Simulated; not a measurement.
# Single-point calculation of In$_{23}$As$_{24}$ (part 2 of 2)

Continued. System: In$_{23}$As$_{24}$ (defect cell, 47 atoms in the cell). Method: DFT PBE, scalar-relativistic, plane waves, PAW, spin-polarised; cutoff 420 eV, 1×1×1 k-mesh, Gaussian smearing of 0.05 eV, collinear spins. The structure derives from a Materials Project entry.

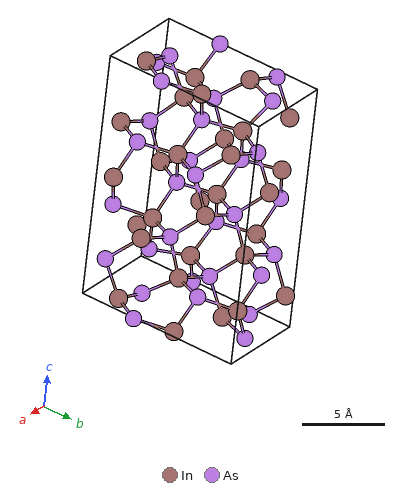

**Figure 1.** The structure as given in the input (ball-and-stick view of the cell of the calculation, seen slightly off an axis). An atom can appear more than once, as a periodic image.

**Output, continued**
```
--- Per-component energies (eV) ---
  E_band       = -7861.855166
  E_kinetic    = 8040.341422
  E_local      = -78615.811709  (includes V_loc(G=0)·N_el)
  E_nonlocal   = -7655.830784
  E_hartree    = 37971.133929
  E_xc         = -6841.308211
  E_vxc        = -4169.492962  (∫ρ·V_xc dr)
  E_paw        = -139604.015867  (= ΣΔE_a)
  E_vpaw       = -1403.332011  (= ΣTr[D̂ρ^β])
  E_aug_tail   = 0.000795  (compensation charges beyond the density's cutoff)
  E_ewald      = -58600.308224
  E_smearing   = -0.028517  (= −TS)
  E_closure    = -0.000000  (closes the sum)
  Σ components = -245305.827166   (vs F -245305.827166, Δ=0.00e0)
--- Forces (eV/Å), atoms counted from 1 ---
  atom   1  In     0.00303380    -0.00058547    -0.01974502
  atom   2  In    -0.00761564     0.01239331    -0.00217907
  atom   3  In     0.00352423    -0.00906043     0.00194499
  atom   4  In    -0.00285455    -0.00734176     0.00524888
  atom   5  In    -0.00122643     0.00843543     0.00183156
  atom   6  In    -0.01115505    -0.00280761     0.00125561
  atom   7  In    -0.00115456     0.01139377     0.00369264
  atom   8  In     0.00497394     0.00395871     0.00412542
  atom   9  In    -0.00843317    -0.00319294     0.00214785
  atom  10  In     0.00933465     0.00298433     0.00091601
  atom  11  In    -0.01445843    -0.00034128    -0.00403317
  atom  12  In    -0.00048284     0.00076956    -0.00997859
  atom  13  In    -0.00807705     0.00515553     0.00040553
  atom  14  In    -0.00285340     0.00041081    -0.00277542
  atom  15  In    -0.00042849     0.00082150    -0.00957340
  atom  16  In     0.01095537     0.00450646    -0.00369982
  atom  17  In     0.00172566    -0.00663773     0.00939940
  atom  18  In     0.00614021     0.00138419     0.00628352
  atom  19  In     0.00328027    -0.00307065     0.00682917
  atom  20  In     0.00043457    -0.01126752    -0.00311026
  atom  21  In     0.00679973     0.00273544     0.00694967
  atom  22  In    -0.00060370    -0.00319399    -0.00763162
  atom  23  In    -0.00000347     0.00273582     0.00141468
  atom  24  As     0.00904277     0.00137989     0.00074673
  atom  25  As    -0.00222526     0.00203166    -0.00437441
  atom  26  As     0.00422519     0.00045376     0.00208914
  atom  27  As    -0.01093972    -0.00034970    -0.00337206
  atom  28  As     0.00010200     0.00506736    -0.00650625
  atom  29  As    -0.00566205    -0.00339853    -0.00300209
  atom  30  As    -0.00042596    -0.00422201     0.00099142
  atom  31  As     0.00408648     0.00298579     0.00024558
  atom  32  As    -0.00405622    -0.00335508    -0.00752804
  atom  33  As    -0.00121697     0.00033399    -0.00227228
  atom  34  As    -0.00562079     0.00815312    -0.00116955
  atom  35  As    -0.00324326    -0.00376556     0.00745234
  atom  36  As    -0.00909524     0.00334373     0.01570855
  atom  37  As     0.00673896    -0.00382155     0.00623268
  atom  38  As     0.00316682    -0.00223526     0.00410012
  atom  39  As     0.00110396     0.00337994     0.01104181
  atom  40  As     0.00126520    -0.00424501    -0.00026872
  atom  41  As     0.00452314     0.00930271    -0.00234201
  atom  42  As     0.00649488    -0.00291578    -0.00623714
  atom  43  As     0.00764500    -0.00596245    -0.00819163
  atom  44  As     0.00407726    -0.00013147    -0.00068150
  atom  45  As    -0.00499651    -0.00640958    -0.00059865
  atom  46  As    -0.00287360    -0.00381894     0.01172530
  atom  47  As     0.00702957    -0.00198717    -0.00352263
  max |Σ_I F_I| component: 1.47e-5 eV/Å
--- Band table (eV) ---
  k-point 0 ↑: bands = ["-27.9898", "-27.9893", "-27.9884", "-27.9880", "-27.9806", "-27.9802", "-27.9795", "-27.9788", "-27.9780", "-27.9776", ... 186 levels left out ..., "-7.0566", "-7.0550", "-7.0539", "-7.0538", "-7.0513", "-7.0494", "-7.0489", "-7.0481", "-7.0464", "-7.0448", "-7.0419", "-7.0408", "-7.0378", "-7.0366", "-7.0362", "-7.0331", "-7.0316", "-7.0312", "-7.0309", "-7.0284", "-7.0260", "-7.0228", "-7.0135", "-7.0116", "-7.0068", "-7.0012", "-6.9936", "-6.9931", "-6.9889",
      "-6.9850", "-6.9825", "-6.9822", "-6.9671", "-6.9668", "-6.9643", "-6.9518", "-6.9509", "-6.9292", "-6.9249", "-4.4412", "-3.7978", "-3.7882", "-3.3871", "-3.3830", "-3.3698", "-3.3682", "-3.3500", "-3.3391", "-3.3138", "-3.2919", "-3.1181", "-3.0891", "-2.9167", "-2.9018", "-2.8961", "-2.8663", "-2.7918", "-2.7758", "-2.7450", "-2.7443", "-2.6282", "-2.5965", "-2.5481", "1.5330", "1.6092", "1.6115", "1.6408", "1.6429", "1.6551",
      "1.7615", "1.7738", "1.9809", "1.9894", "2.0210", "2.0731", "2.2696", "2.5541", "2.5641", "2.5727", "2.5832", "2.6096", "2.6299", "2.6873", "3.3525", "3.5917", "3.5972", "3.6747", "3.9451", "4.0950", "4.1039", "4.4626", "4.7518", "4.7626", "4.7837", "4.8065", "4.9523", "5.0197", "5.0243", "5.0515", "5.0942", "5.2386", "5.3017", "5.3408", "5.3484", "5.3577", "5.3708", "5.3741", "5.3960", "5.3977",
      "5.4526", "5.4653", "5.4758", "5.4991", "5.5038", "5.5126", "5.5319", "5.5590", "5.5779", "5.6408", "5.6916", "5.7060", "5.7442", "5.7662", "5.8543", "5.9031", "6.2120", "6.2665", "6.2864", "6.3661", "6.4326", "6.4654", "6.4862", "7.0366", "7.1870", "7.2989", "7.3047", "7.9501", "8.5113", "8.5999", "8.6281", "8.6490", "8.8346", "9.2241", "9.4661", "9.4998", "9.6131", "9.6336", "9.6743", "9.7255",
      "9.8018", "9.8196", "9.8283", "9.8398", "9.9430", "10.0528", "10.0685", "10.2042", "10.2368", "10.3156", "10.3978", "10.4449", "10.6820", "10.7042", "10.7661", "10.7795", "10.7906", "10.8636", "10.9206", "10.9343", "10.9632", "11.0549", "11.0558", "11.1141", "11.1241", "11.1252", "11.1308", "11.1446", "11.2148", "11.2872", "11.3408", "11.7845", "11.9019", "11.9911", "12.0827", "12.0986", "12.1226", "12.1893", "12.1976", "12.2113",
      "12.2364", "12.2665", "12.3814", "12.4032", "12.4338", "12.4843", "12.5578", "12.9162", "12.9431", "13.0041", "13.0121"]
  k-point 0 ↓: bands = ["-27.9897", "-27.9893", "-27.9884", "-27.9880", "-27.9806", "-27.9801", "-27.9795", "-27.9788", "-27.9779", "-27.9775", ... 186 levels left out ..., "-7.0566", "-7.0550", "-7.0538", "-7.0538", "-7.0513", "-7.0493", "-7.0489", "-7.0481", "-7.0464", "-7.0448", "-7.0419", "-7.0408", "-7.0378", "-7.0366", "-7.0361", "-7.0330", "-7.0316", "-7.0312", "-7.0309", "-7.0284", "-7.0260", "-7.0228", "-7.0134", "-7.0116", "-7.0068", "-7.0012", "-6.9935", "-6.9930", "-6.9889",
      "-6.9850", "-6.9825", "-6.9822", "-6.9671", "-6.9668", "-6.9643", "-6.9518", "-6.9509", "-6.9292", "-6.9248", "-4.4409", "-3.7975", "-3.7879", "-3.3869", "-3.3829", "-3.3697", "-3.3680", "-3.3496", "-3.3389", "-3.3135", "-3.2915", "-3.1179", "-3.0889", "-2.9163", "-2.9016", "-2.8958", "-2.8660", "-2.7916", "-2.7756", "-2.7448", "-2.7441", "-2.6279", "-2.5961", "-2.5475", "1.5331", "1.6093", "1.6118", "1.6409", "1.6430", "1.6553",
      "1.7617", "1.7740", "1.9809", "1.9895", "2.0211", "2.0732", "2.2697", "2.5542", "2.5644", "2.5728", "2.5834", "2.6097", "2.6301", "2.6876", "3.3527", "3.5918", "3.5973", "3.6748", "3.9454", "4.0952", "4.1041", "4.4629", "4.7522", "4.7630", "4.7840", "4.8069", "4.9524", "5.0198", "5.0244", "5.0516", "5.0943", "5.2389", "5.3020", "5.3411", "5.3486", "5.3578", "5.3710", "5.3742", "5.3962", "5.3979",
      "5.4527", "5.4655", "5.4760", "5.4993", "5.5040", "5.5130", "5.5320", "5.5592", "5.5782", "5.6409", "5.6918", "5.7063", "5.7445", "5.7667", "5.8546", "5.9033", "6.2121", "6.2667", "6.2866", "6.3663", "6.4331", "6.4656", "6.4864", "7.0367", "7.1879", "7.2990", "7.3048", "7.9503", "8.5115", "8.6000", "8.6282", "8.6492", "8.8348", "9.2242", "9.4662", "9.4999", "9.6133", "9.6338", "9.6745", "9.7257",
      "9.8020", "9.8198", "9.8285", "9.8400", "9.9433", "10.0530", "10.0688", "10.2043", "10.2370", "10.3158", "10.3979", "10.4450", "10.6821", "10.7043", "10.7663", "10.7795", "10.7907", "10.8637", "10.9207", "10.9345", "10.9633", "11.0551", "11.0560", "11.1143", "11.1243", "11.1253", "11.1310", "11.1448", "11.2150", "11.2874", "11.3410", "11.7846", "11.9020", "11.9912", "12.0828", "12.0988", "12.1227", "12.1894", "12.1977", "12.2115",
      "12.2365", "12.2666", "12.3814", "12.4034", "12.4339", "12.4843", "12.5578", "12.9163", "12.9433", "13.0042", "13.0122"]
--- Löwdin populations: 47 sites ---
  site symbol       q [e]    m [muB]
     0     In     12.7367     0.0001
     1     In     12.7451     0.0000
     2     In     12.7453     0.0000
     3     In     12.7261     0.0000
     4     In     12.7426     0.0000
     5     In     12.7264     0.0000
     6     In     12.7264     0.0000
     7     In     12.7260     0.0000
     8     In     12.7427     0.0000
     9     In     12.7454     0.0000
    10     In     12.7451     0.0000
    11     In     12.7794     0.0001
    12     In     12.7622     0.0001
    13     In     12.7558     0.0001
    14     In     12.7717     0.0000
    15     In     12.7386     0.0000
    16     In     12.7352     0.0000
    17     In     12.7341     0.0000
    18     In     12.7342     0.0000
    19     In     12.7386     0.0000
    20     In     12.7352     0.0000
    21     In     12.7717     0.0000
    22     In     12.7559     0.0001
    23     As     15.1501     0.0015
    24     As     15.2142     0.0005
    25     As     15.2102     0.0003
    26     As     15.2110     0.0003
    27     As     15.2140     0.0001
    28     As     15.2200     0.0002
    29     As     15.2217     0.0001
    30     As     15.2217     0.0001
    31     As     15.2140     0.0001
    32     As     15.2200     0.0002
    33     As     15.2110     0.0003
    34     As     15.2102     0.0003
    35     As     15.2091     0.0007
    36     As     15.1778     0.0004
    37     As     15.1801     0.0004
    38     As     15.2030     0.0007
    39     As     15.2234     0.0003
    40     As     15.2171     0.0002
    41     As     15.2155     0.0002
    42     As     15.2156     0.0002
    43     As     15.2234     0.0003
    44     As     15.2171     0.0002
    45     As     15.2030     0.0007
    46     As     15.1800     0.0004
  spilling = 0.001360 (of n_electrons = 659.000000)
--- Bader charges: 47 sites ---
  site symbol  charge [e]  shift [e]    m [muB]
     0     In      0.6989     0.0018     0.0001
     1     In      0.6820     0.0014     0.0001
     2     In      0.6817     0.0014     0.0001
     3     In      0.7074     0.0015     0.0001
     4     In      0.6869     0.0015     0.0001
     5     In      0.7104     0.0017     0.0001
     6     In      0.7104     0.0017     0.0001
     7     In      0.7075     0.0015     0.0001
     8     In      0.6869     0.0015     0.0001
     9     In      0.6817     0.0014     0.0001
    10     In      0.6821     0.0014     0.0001
    11     In      0.6428     0.0012     0.0001
    12     In      0.6665     0.0014     0.0001
    13     In      0.6697     0.0015     0.0001
    14     In      0.6540     0.0013     0.0001
    15     In      0.6951     0.0017     0.0000
    16     In      0.7009     0.0017     0.0000
    17     In      0.7015     0.0017     0.0000
    18     In      0.7014     0.0017     0.0000
    19     In      0.6951     0.0017     0.0000
    20     In      0.7009     0.0017     0.0000
    21     In      0.6540     0.0013     0.0001
    22     In      0.6696     0.0015     0.0001
    23     As     -0.4560     0.0007     0.0014
    24     As     -0.6902     0.0017     0.0004
    25     As     -0.6851     0.0015     0.0003
    26     As     -0.6851     0.0015     0.0003
    27     As     -0.6829     0.0016     0.0001
    28     As     -0.6972     0.0016     0.0002
    29     As     -0.6958     0.0017     0.0001
    30     As     -0.6958     0.0017     0.0001
    31     As     -0.6829     0.0016     0.0001
    32     As     -0.6972     0.0016     0.0002
    33     As     -0.6850     0.0015     0.0003
    34     As     -0.6851     0.0015     0.0003
    35     As     -0.6899     0.0016     0.0007
    36     As     -0.5104     0.0008     0.0004
    37     As     -0.5166     0.0010     0.0004
    38     As     -0.6747     0.0015     0.0006
    39     As     -0.7045     0.0017     0.0003
    40     As     -0.6900     0.0015     0.0002
    41     As     -0.6886     0.0015     0.0002
    42     As     -0.6887     0.0015     0.0002
    43     As     -0.7045     0.0017     0.0003
    44     As     -0.6900     0.0015     0.0002
    45     As     -0.6747     0.0015     0.0006
    46     As     -0.5165     0.0010     0.0004
  estimated error of the sums over rays = 3.6e-4 e
```

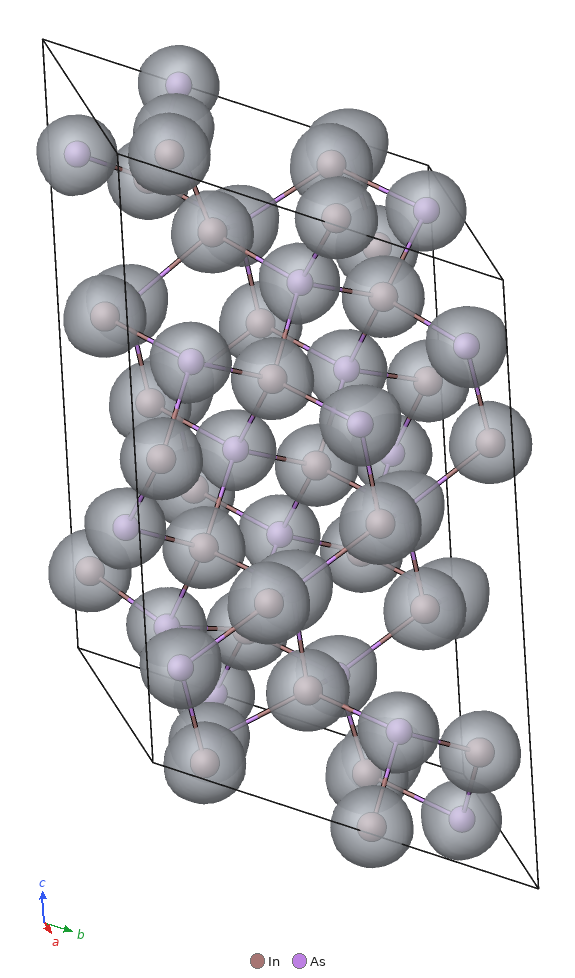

**Figure 2.** Isosurface of the valence charge density (pseudo) at 0.5 e/Å³ (grey), seen slightly off an axis. Sticks mark near contacts. The outline is the calculation cell. At this value the density breaks into separate islands; it holds about 75 % of the electrons treated as valence (semicore included). It is pinched off along the In–As (2.64 Å) and In–As (2.68 Å) contacts. On the grid the lowest density along these lines, outside the cores, is 0.4 e/Å³ (In–As, 2.64 Å) and 0.37 e/Å³ (In–As, 2.68 Å). The fields are those of the smooth PAW valence density.

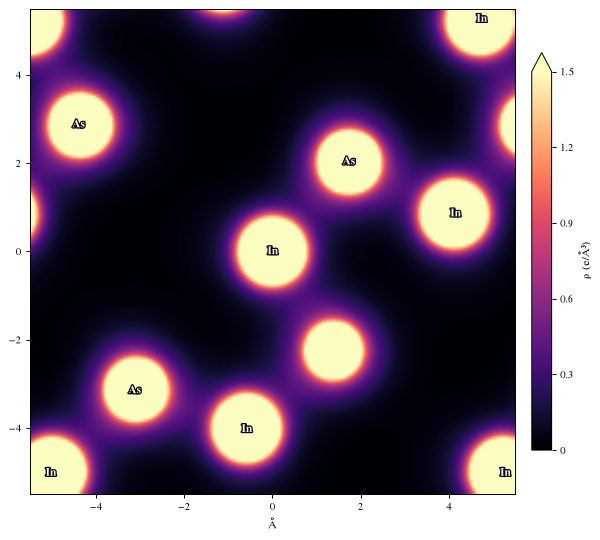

**Figure 3.** Valence pseudo-density on the (001) plane of the calculation cell. In–As (2.67 Å): the density is about 0.39 e/Å³ at the midpoint. In–As (2.68 Å): ρ at the midpoint is about 0.38 e/Å³. Away from the nuclei the density in this plane falls to 0.007 e/Å³ at its lowest.

Time and hardware: the run behind this (47 atoms in its input) took 1.7 min (wall time) on 8 threads of Arm Neoverse V2, with a peak memory of 3.1 GiB. Launch command: `dft run input.yaml --threads 8 --pin off --max-ram 16384MiB --backend cpu --events-out ev --progress --plain --runs-dir out`. The host was shared, and the program was a development build.
